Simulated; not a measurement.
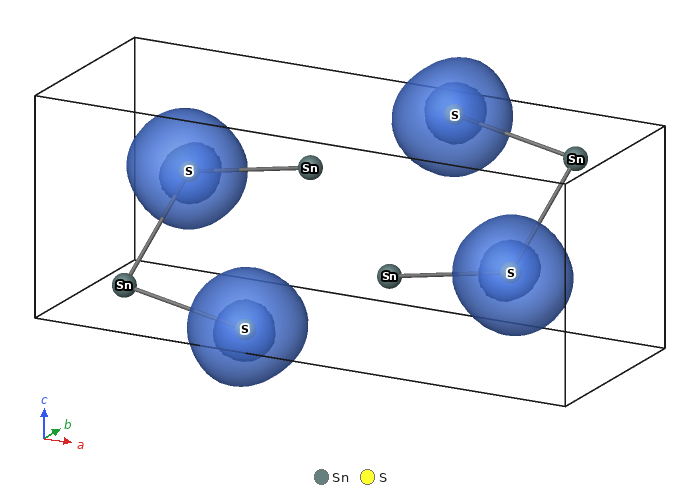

SnS. Isosurface of the ELF at 0.75 (blue), seen at an oblique angle. Only the valence region is drawn (cores and ρ < 0.01 e/Å³ removed). Sticks mark near contacts.

Space group Pnma; a cell that goes back to a database of computed crystals (as listed there, or changed since), not necessarily the ambient phase.

The calculation used an electronic-structure code, DFT PBE, scalar-relativistic, plane waves, PAW.

Core electrons are frozen (PAW), and the valence fields are smoothed inside the atomic spheres.

```
Sn S
1.0
    11.44744    0.00000    0.00000
     0.00000    4.02226    0.00000
     0.00000    0.00000    4.45657
Sn S
4 4
Direct
  0.62153 0.25000 0.36950
  0.37847 0.75000 0.63050
  0.87847 0.75000 0.86950
  0.12153 0.25000 0.13050
  0.34985 0.25000 0.02261
  0.65015 0.75000 0.97739
  0.15015 0.75000 0.52261
  0.84985 0.25000 0.47739
```

Identify the bonds, lone pairs and shells in this picture.

The ELF exceeds this value in four regions wrapped around S (the valence shell of each), counted in one cell of 8 atoms. Regions shared between cells count once. Along the contacts the grid gives the following. Sn–S (2.66 Å): the ELF peaks at about 0.85 in the valence shell of S, 0.9 Å from its nucleus, and is about 0.50 at the midpoint.

Does the calculation give a band gap?

It is gapped, with a Kohn–Sham gap of 1.0 eV on the k-point mesh (the band edges may lie off the mesh, which would make the gap smaller).

Cost: the PBE cell relaxation behind this (8 atoms in its input) took 1.7 min on 4 threads of Intel Xeon Platinum 8259CL (Skylake/Cascade Lake), with a peak memory of 0.93 GiB. Launch command: `dft run input.yaml --threads 4 --pin off --max-ram 8192MiB --backend cpu --events-out ev --progress --plain --runs-dir out`. The host was shared, so the time is rough. The program was a development build.
